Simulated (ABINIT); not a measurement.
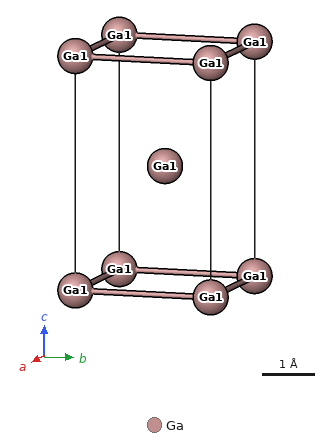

Figure 1. The input geometry (ball-and-stick view of the cell 2 times as large as that of the calculation, set on its symmetry axes, seen slightly off an axis; atoms are numbered from 1 in the order of the input). An atom can appear more than once, as a periodic image. Near neighbours in the periodic cell (some may lie outside the picture): Ga has 4 Ga at 2.77 Å.

Geometry relaxation, with input and output: Ga

- system: Ga (I4/mmm, 1 atom in the cell)
- method: Kohn-Sham DFT of a periodic cell, PBE with D4, JTH PAW PBE v2.0, no spin polarisation (ABINIT 10.8.3)

The structure derives from a Materials Project entry. The input holds or restrains some coordinates.

**Input file**
```python
import json, os
import numpy as np
from ase.constraints import FixSymmetry
from ase.optimize import BFGS
from ase.filters import FrechetCellFilter
from ase.units import GPa
from ase.calculators.mixing import SumCalculator
from dftd4.ase import DFTD4
from ase.calculators.abinit import Abinit, AbinitProfile
from ase import Atoms

atoms = Atoms(['Ga'],
              cell=[[-1.3843987196, 1.3843987196, 2.3112238365], [1.3843987196, -1.3843987196, 2.3112238365], [1.3843987196, 1.3843987196, -2.3112238365]],
              scaled_positions=[[0.0, 0.0, 0.0]],
              pbc=True)

profile = AbinitProfile(command='abinit', pp_paths=[os.path.abspath('pseudos')])
params = dict(
    pps='pawxml', xc='PBE',
    chksymtnons=0,
    tolsym=1e-05,
    ecut=462.5936,
    pawecutdg=925.1871,
    pawxcdev=0,
    kptopt=1,
    ngkpt=[13, 13, 13],
    nshiftk=1,
    shiftk=[0.0, 0.0, 0.0],
    ixc=11,
    nband=11,
    occopt=3,
    tsmear=0.05,
    nstep=100,
    tolvrs=1e-09,
    prtwf=0,
    prtden=0,
    ecutsm=0.5,
)

atoms.calc = SumCalculator([Abinit(profile=profile, directory='run', **params), DFTD4(method='pbe')])
atoms.set_constraint(FixSymmetry(atoms, symprec=1e-4))
opt = BFGS(FrechetCellFilter(atoms), trajectory='opt.traj')
converged = opt.run(fmax=0.02, steps=30)
print('converged', converged)
print('cell (A)', np.round(atoms.cell[:], 5).tolist())
energy = atoms.get_potential_energy()
forces = atoms.get_forces()
stress = atoms.get_stress()
print(f'energy {energy:.6f} eV')
print('forces (eV/A)')
print(np.round(forces, 5))
print('stress (GPa, Voigt, tension positive)', np.round(stress / GPa, 4))
json.dump(dict(energy=energy, forces=forces.tolist(), stress=stress.tolist(), cell=atoms.cell.tolist(), frac=atoms.get_scaled_positions(wrap=False).tolist()), open('results.json', 'w'))
```

**File abinit.in**
```
chksymtnons 0
ecut 462.5936 eV
ecutsm 0.5
ixc 11
kptopt 1
natom 1
nband 11
ngkpt
13 13 13
nshiftk 1
nsppol 1
nstep 100
occopt 3
pawecutdg 925.1871 eV
pawxcdev 0
prtden 0
prtwf 0
shiftk
0.0 0.0 0.0
tolsym 1e-05
tolvrs 1e-09
tsmear 0.05 eV
#Definition of the unit cell
acell
1.00000000000000 1.00000000000000 1.00000000000000 Angstrom
rprim
-1.38437037119236 1.38437037119236 2.28002903379086
1.38437037119236 -1.38437037119236 2.28002903379086
1.38437037119236 1.38437037119236 -2.28002903379086
chkprim 0 # Allow non-primitive cells
#Definition of the atom types
ntypat 1
znucl 31
#Enumerate different atomic species
typat
 1
pseudos "./pseudos/Ga.GGA_PBE-JTH.xml"
#Definition of the atoms
xcart
0.00000000000000 0.00000000000000 0.00000000000000
chkexit 1 # abinit.exit file in the running directory terminates after the current SCF
```

Run on 1 thread of Arm Neoverse V1, 24 GiB of memory available, shared host.

Launch command:
```bash
python run.py
```

**Log**
```
Step          Energy          fmax
BFGS:    0    -2152.273787        0.123804
BFGS:    1    -2152.274036        0.098493
BFGS:    2    -2152.274330        0.026898
BFGS:    3    -2152.274419        0.023022
BFGS:    4    -2152.274532        0.017599
converged True
cell (A) [[-1.38437, 1.38437, 2.28003], [1.38437, -1.38437, 2.28003], [1.38437, 1.38437, -2.28003]]
energy -2152.274532 eV
forces (eV/A)
[[0. 0. 0.]]
stress (GPa, Voigt, tension positive) [ 0.0134  0.0134  0.1613 -0.      0.     -0.    ]
```

**Trajectory as extended XYZ (Å, eV, eV/Å), 5 frames, from step=0 to step=4**
```
1
Lattice="-1.3844 1.3844 2.3112 1.3844 -1.3844 2.3112 1.3844 1.3844 -2.3112" Properties=species:S:1:pos:R:3:forces:R:3 step=0 energy=-2152.27379
Ga    0.0000    0.0000    0.0000    0.0000   0.0000   0.0000
1
Lattice="-1.3830 1.3830 2.3071 1.3830 -1.3830 2.3071 1.3830 1.3830 -2.3071" Properties=species:S:1:pos:R:3:forces:R:3 step=1 energy=-2152.27404
Ga    0.0000    0.0000    0.0000    0.0000   0.0000   0.0000
1
Lattice="-1.3792 1.3792 2.2941 1.3792 -1.3792 2.2941 1.3792 1.3792 -2.2941" Properties=species:S:1:pos:R:3:forces:R:3 step=2 energy=-2152.27433
Ga    0.0000    0.0000    0.0000    0.0000   0.0000   0.0000
1
Lattice="-1.3796 1.3796 2.2933 1.3796 -1.3796 2.2933 1.3796 1.3796 -2.2933" Properties=species:S:1:pos:R:3:forces:R:3 step=3 energy=-2152.27442
Ga    0.0000    0.0000    0.0000    0.0000   0.0000   0.0000
1
Lattice="-1.3844 1.3844 2.2800 1.3844 -1.3844 2.2800 1.3844 1.3844 -2.2800" Properties=species:S:1:pos:R:3:forces:R:3 step=4 energy=-2152.27453
Ga    0.0000    0.0000    0.0000    0.0000   0.0000   0.0000
```

**Summary**

| quantity | value |
| --- | --- |
| outcome | converged under the restraints of the input |
| space group (tolerance 0.01 Å) | I4/mmm (139) |
| electrons treated | 13 |
| free energy | −2152.2747 eV |
| dispersion energy | −0.5123 eV |
| gap on the k-point mesh | none (metallic) |
| pressure | −0.06 GPa |
| final volume | 17.48 Å³ |
| largest force (length of the vector) at the end, held atoms and coordinates included | under 0.001 eV/Å |
| final cell | a = 3.005 Å, b = 3.005 Å, c = 3.005 Å, α = 125.14°, β = 125.14°, γ = 81.30° |
| wall time | 2.1 min |
| peak memory | 0.11 GiB |
